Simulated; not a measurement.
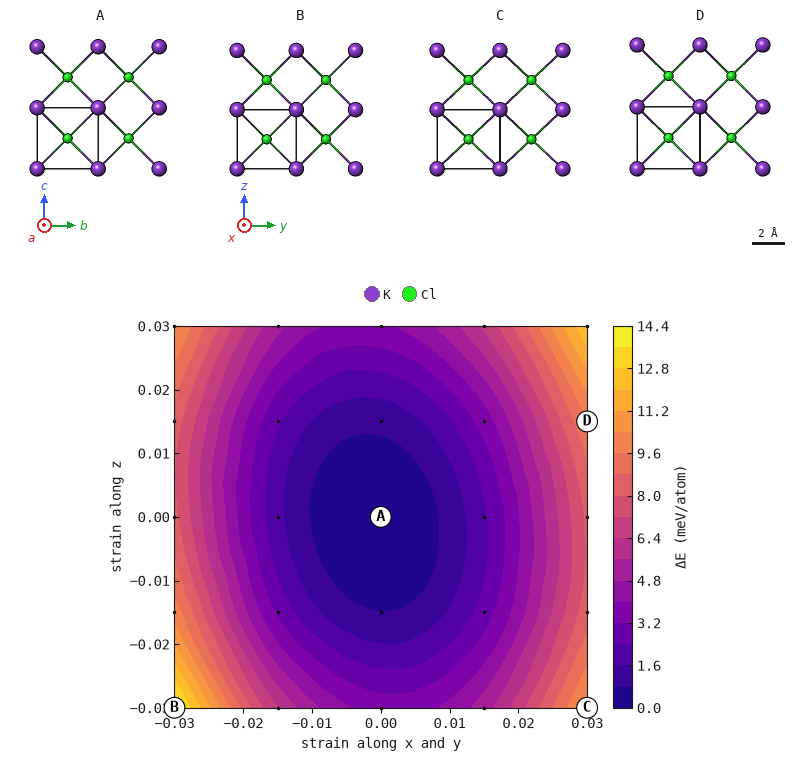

Energy scan for solid KCl (Pm-3m), in which the cell is strained equally along x and y and separately along z, with the atoms kept at their fractional coordinates. x, y and z are the Cartesian axes of the input. The map is interpolated between the computed points (dots). The lettered frames are marked on it. The picture is a ball-and-stick view of the cell of the calculation, repeated 2 × 2 × 2 with one cell outlined, seen along the a axis.

Level of theory: DFT PBE, scalar-relativistic, plane waves, PAW. Set-up: plane-wave cutoff 420 eV; k-point mesh 6 × 6 × 6; occupations gaussian; smearing width 0.05 eV; no spin polarisation. Energies (free energies at the smearing named) are counted from the cell as listed in its source, which wasn't relaxed.

Question: Where is the lowest point of the map, and what else does it tell?

Answer: In pairs of (strain along x and y; strain along z): the lowest computed point lies at (0.000, 0.000) (0.0 meV/atom), the highest at (−0.030, −0.030) (14.0 meV/atom). The valley is tilted: raising the in-plane strain is made harder by raising the strain along z. Over the ranges scanned the energy rises more along the first axis, the in-plane strain. The pressure runs from −1.4 GPa at (0.030, 0.030) to 2.0 GPa at (−0.030, −0.030). The frames lie at A (0.000, 0.000): 0.0 meV/atom, B (−0.030, −0.030): 14.0 meV/atom, C (0.030, −0.030): 10.7 meV/atom, D (0.030, 0.015): 9.6 meV/atom.

The computed points:

Rows: strain along x and y; columns: strain along z; values in meV/atom.

```
        −0.030  −0.015  0.000  0.015  0.030
−0.030    14.0    10.0    8.2    8.4   10.5
−0.015     6.4     3.1    1.8    2.5    5.0
 0.000     3.6     0.8    0.0    1.1    3.9
 0.015     5.2     2.8    2.2    3.5    6.5
 0.030    10.7     8.5    8.1    9.6   12.7
```

Cost: 25 of the runs behind this (PBE single point; inputs of 2 atoms) needed 0.72 to 1.4 s of wall time each (median 1.2 s), on one thread (processor not recorded). The program was a development build.
